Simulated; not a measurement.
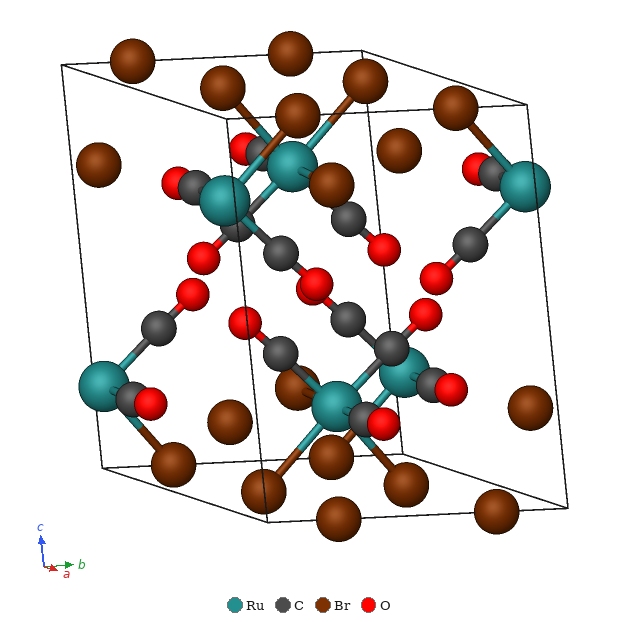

The image is a ball-and-stick drawing of a crystal, viewed slightly off an axis. Lines trace the edges of the conventional unit cell.

Sticks mark Br–Ru up to 3.29 Å, C–O up to 1.65 Å, C–Ru up to 2.39 Å (cut-off distances).

The composition is RuC3Br2O3.

Q: Describe the coordination of Ru.

A: Three C and three Br in a distorted octahedral arrangement.

Q: Which atoms are bonded to C?

A: One O and one Ru in a nearly linear arrangement.

Q: How do the bonded atoms link up through the crystal?

A: The bonds build separate Ru2C6Br4O6 groups.

Provenance: a structure listed in the Materials Project. Earlier steps of the study may have refined or changed the cell and positions. It was run through an electronic-structure code as a DFT input.

At this level of theory the cell isn't at rest (force components up to 1.9 eV/Å), so its distances can differ from those at equilibrium, the more so the softer the solid.

The run behind this (18 atoms in its input) needed 3 min on one thread of Arm Neoverse V2. Launch command: `dft run input.yaml --threads 1 --pin off --max-ram 2560MiB --backend cpu --events-out ev --progress --plain --runs-dir out`. The host was shared, so the time is rough. The program was a development build.
